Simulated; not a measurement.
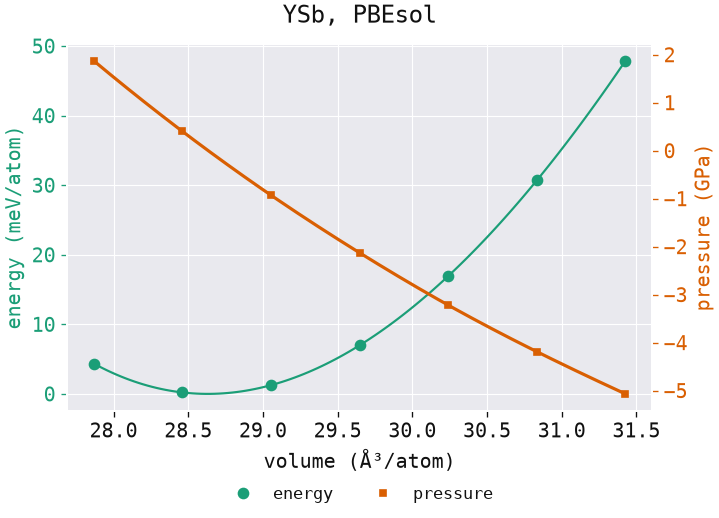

The picture above shows the energy and pressure against volume for YSb, space group Fm-3m (No. 225).

Cell as given: a = 4.377 Å, b = 4.377 Å, c = 4.377 Å, α = 60.00°, β = 60.00°, γ = 60.00°; 2 atoms.

Computed with an electronic-structure code: all-electron LAPW DFT, no spin polarisation; energies at scaled volumes of the given cell, shape and fractions fixed, counted from the fit's minimum, third-order Birch-Murnaghan fit. Level: PBEsol.

- k mesh: 8×8×8
- occupations: Fermi–Dirac
- smearing width: 0.05 eV
- potentials: all electron LAPW, scalar relativistic
- program settings: basis error eV/atom 0.001

Give the values behind the plot as a table.

```json
{"volume (Å³/atom)": "27.87", "energy (meV/atom)": "4.34", "pressure (GPa)": "1.87"}
{"volume (Å³/atom)": "28.46", "energy (meV/atom)": "0.21", "pressure (GPa)": "0.40"}
{"volume (Å³/atom)": "29.05", "energy (meV/atom)": "1.26", "pressure (GPa)": "-0.93"}
{"volume (Å³/atom)": "29.65", "energy (meV/atom)": "6.98", "pressure (GPa)": "-2.13"}
{"volume (Å³/atom)": "30.24", "energy (meV/atom)": "16.92", "pressure (GPa)": "-3.22"}
{"volume (Å³/atom)": "30.83", "energy (meV/atom)": "30.68", "pressure (GPa)": "-4.19"}
{"volume (Å³/atom)": "31.43", "energy (meV/atom)": "47.84", "pressure (GPa)": "-5.07"}
```

Cost: the PBEsol equation of state behind this (2 atoms in its input) took 62 s on one thread of Arm Neoverse V1. The host was shared, so the time is rough. The program was a development build.
